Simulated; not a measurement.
# Calculations on GePt

## 1. Relaxation

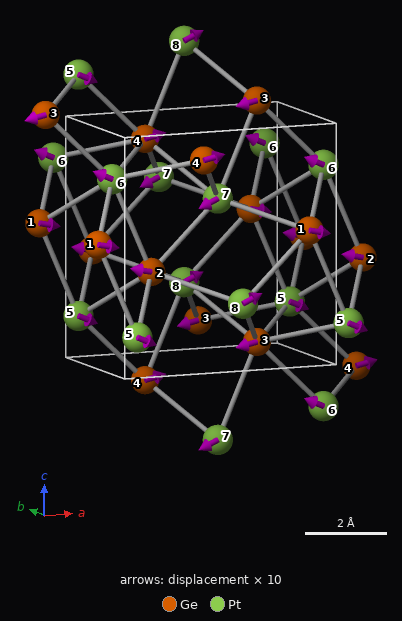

This is a relaxation of a crystal of GePt (set up in Pnma). The starting structure is drawn; purple arrows show the displacements, 10 times their true length.

Style: ball-and-stick. Shown: the cell of the calculation, slightly off an axis.

Level of theory: DFT PBEsol, scalar-relativistic, plane waves, PAW.

The input:
```yaml
crystal:
  lattice:
    - [5.732, 0.0, 0.0]
    - [0.0, 3.701, 0.0]
    - [0.0, 0.0, 6.088]
  atoms:
    - { symbol: Ge, position: [0.805, 0.75, 0.59] }
    - { symbol: Ge, position: [0.195, 0.25, 0.41] }
    - { symbol: Ge, position: [0.695, 0.25, 0.09] }
    - { symbol: Ge, position: [0.305, 0.75, 0.91] }
    - { symbol: Pt, position: [0.99, 0.75, 0.195] }
    - { symbol: Pt, position: [0.01, 0.25, 0.805] }
    - { symbol: Pt, position: [0.51, 0.25, 0.695] }
    - { symbol: Pt, position: [0.49, 0.75, 0.305] }
basis:
  ecutwfc: 420
kpoints:
  mp_grid: { grid: [6, 10, 6] }
hamiltonian:
  xc: pbesol
scf:
  occupations: { method: gaussian, width: 0.1 }
output:
  forces: true
  stress: true
  eigenvalues: true
  write_density: true
  write_potential: true
  elf: true
  volumetric_format: npy
relax:
  adjacent_minimum: "off"
  f_tol: 0.005
  max_steps: 80
  cell: { stress_tol: 0.05 }
```

Run as
```bash
dft run input.yaml --threads 2 --pin off --max-ram 5120MiB --backend cpu --events-out ev --progress --plain --runs-dir out
```

### What did the optimiser do to the structure, and how much energy did it gain?

The largest moves relative to the cell, 0.060 Å, are those of Ge1, Ge2, Ge3 and Ge4. Ge1 goes roughly along [3 0 −1]. Largest moves by element: Ge 0.060 Å, Pt 0.058 Å. Cell: a 5.732 → 5.741 Å (+0.2 %), b 3.701 → 3.700 Å (0.0 %), c 6.088 → 6.092 Å (+0.1 %). Volume +0.2 %. Near-neighbour distances that change, for instance: Ge1–Pt7 2.587 → 2.660 Å, Ge1–Pt6 2.553 → 2.524 Å, Ge1–Pt8 2.504 → 2.486 Å, Ge1–Pt5 2.628 → 2.639 Å. Bond angles that change, for instance: Ge1–Pt6–Ge4 161.1° → 157.3°, Pt5–Ge3–Pt5 91.3° → 88.1°, Ge4–Pt6–Ge4 91.3° → 88.1°. The space group stays Pnma (No. 62). After 5 accepted moves (6 points after the start) the energy has fallen by 8.6 meV per atom. The largest force component goes from 0.36 to 0.00085 eV/Å. The pressure goes from 0.92 to 0.00 GPa. The SCF was repeated once at an unchanged geometry on a basis and grid sized afresh for the cell, which shifted the energy by less than 0.05 meV per atom at most. The run took 3.1 min on 2 threads of AMD EPYC 7R43 64-Core Processor (Zen 3), with other jobs on the host, peak memory 0.99 GiB.

## 2. Relaxation

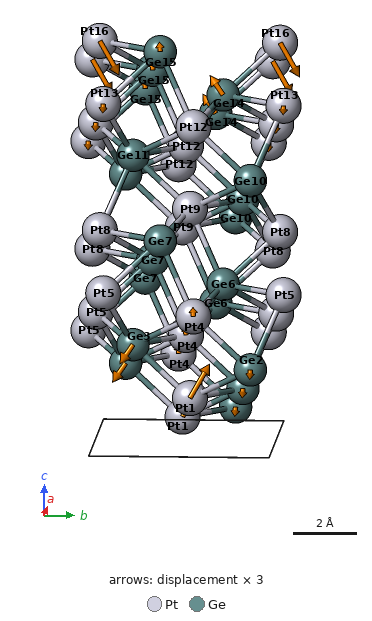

This is a relaxation of a slab of composition GePt (cut from the Pnma phase). The starting structure is drawn; orange arrows show the displacements, 3 times their true length.

The picture is a ball-and-stick view of the 2 × 1 repeat of the cell, outlined in the plane, without the vacuum (origin shifted), seen from a free direction.

Case: (0 0 1) slab, atoms relaxed. The slab is the (0 0 1) face of GePt.

The calculation used DFT PBEsol, scalar-relativistic, plane waves, PAW.

The input:
```yaml
crystal:
  lattice:
    - [3.7003360132, 0.0, 0.0]
    - [0.0, 5.7406004657, 0.0]
    - [0.0, 0.0, 26.4679113622]
  atoms:
    - { symbol: Pt, position: [0.75, 0.0007565306, 0.2833619887] }
    - { symbol: Ge, position: [0.25, 0.3151594244, 0.3071021562] }
    - { symbol: Ge, position: [0.75, 0.6848405756, 0.3476247379] }
    - { symbol: Pt, position: [0.25, 0.9992434694, 0.3713649054] }
    - { symbol: Pt, position: [0.25, 0.4992434694, 0.398453024] }
    - { symbol: Ge, position: [0.75, 0.1848405756, 0.4221931915] }
    - { symbol: Ge, position: [0.25, 0.8151594244, 0.4627157732] }
    - { symbol: Pt, position: [0.75, 0.5007565306, 0.4864559407] }
    - { symbol: Pt, position: [0.75, 0.0007565306, 0.5135440593] }
    - { symbol: Ge, position: [0.25, 0.3151594244, 0.5372842268] }
    - { symbol: Ge, position: [0.75, 0.6848405756, 0.5778068085] }
    - { symbol: Pt, position: [0.25, 0.9992434694, 0.601546976] }
    - { symbol: Pt, position: [0.25, 0.4992434694, 0.6286350946] }
    - { symbol: Ge, position: [0.75, 0.1848405756, 0.6523752621] }
    - { symbol: Ge, position: [0.25, 0.8151594244, 0.6928978438] }
    - { symbol: Pt, position: [0.75, 0.5007565306, 0.7166380113] }
basis:
  ecutwfc: 420
kpoints:
  mp_grid: { grid: [9, 6, 1] }
hamiltonian:
  xc: pbesol
scf:
  occupations: { method: gaussian, width: 0.1 }
output:
  forces: true
  eigenvalues: true
  write_density: true
  write_potential: true
  elf: true
  volumetric_format: npy
relax:
  adjacent_minimum: "off"
  f_tol: 0.02
  max_steps: 60
efield:
  axis: 3
  dipole_correction: true
  ramp_width: 0.04
```

Command:
```bash
dft run input.yaml --threads 2 --pin off --max-ram 5120MiB --backend cpu --events-out ev --progress --plain --runs-dir out
```

> Describe the change and its energy.

The largest moves relative to the structure's centre, 0.43 Å, are those of Pt1 and Pt16. Pt1 goes at 29° to the normal (+c side). Largest moves by element: Pt 0.43 Å, Ge 0.26 Å. The lattice vectors keep their values. Among the contacts that change: Ge15–Pt16 2.660 → 2.441 Å, Ge3–Pt4 2.660 → 2.845 Å, Ge2–Pt4 2.486 → 2.635 Å, Ge10–Pt13 2.639 → 2.548 Å. Bond angles that change, for instance: Ge2–Pt1–Ge3 109.5° → 123.4°, Pt1–Ge2–Pt5 119.2° → 108.1°, Pt4–Ge3–Pt5 132.1° → 121.6°. After 6 geometry steps the energy has fallen by 1.202 eV per cell of the calculation. The largest force component goes from 1.9 to 0.004 eV/Å. The run took 14 min on 2 threads of AMD EPYC 7R43 64-Core Processor (Zen 3), on a shared host, peak memory 2.1 GiB.

## 3. A change

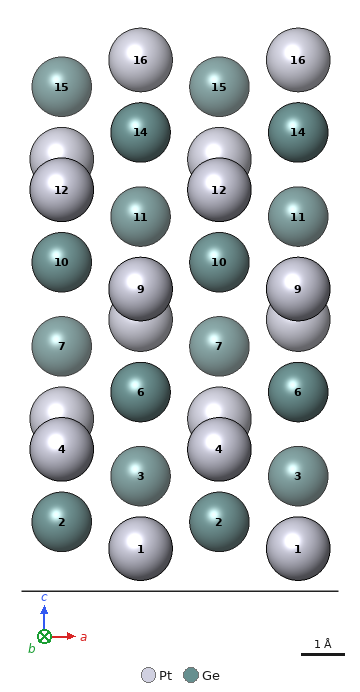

The starting point is a (0 0 1) slab of GePt as cut from the relaxed bulk. A spheres-only model of the 2 × 1 repeat of the cell, outlined in the plane, without the vacuum, seen along the b axis.

Computed with DFT PBEsol, scalar-relativistic, plane waves, PAW. (plane-wave cutoff 420 eV; occupations gaussian; smearing width 0.1 eV; no spin polarisation) The k-mesh is chosen for each cell (9×6×6, 9×6×1).

Change: The atoms of the slab are relaxed at the bulk's in-plane cell.

Question: What does the calculation give for the changed structure?

Answer: The surface energy (mean of the two faces) falls from 2.26 to 1.81 J/m². The top spacing, between the Pt and Ge planes, goes from 0.63 to 0.14 Å (−76.9 %), the bottom one (Pt to Ge) from 0.63 to 0.14 Å (−76.9 %). The cell doesn't change. The largest moves relative to the structure's centre, 0.43 Å, are those of Pt atoms. By element the largest moves are Pt 0.43 Å, Ge 0.26 Å. Among the bonded contacts that change: Ge–Pt 2.660 → 2.441 to 2.845 Å, Ge–Pt 2.486 → 2.437 to 2.635 Å, Ge–Pt 2.639 → 2.548 to 2.685 Å, Ge–Pt 2.524 → 2.477 to 2.555 Å.

The changed structure in the same view:

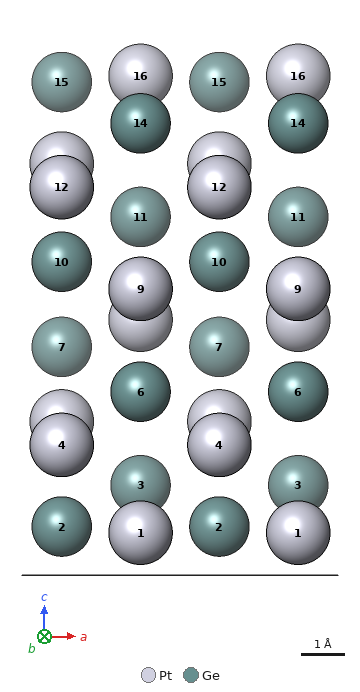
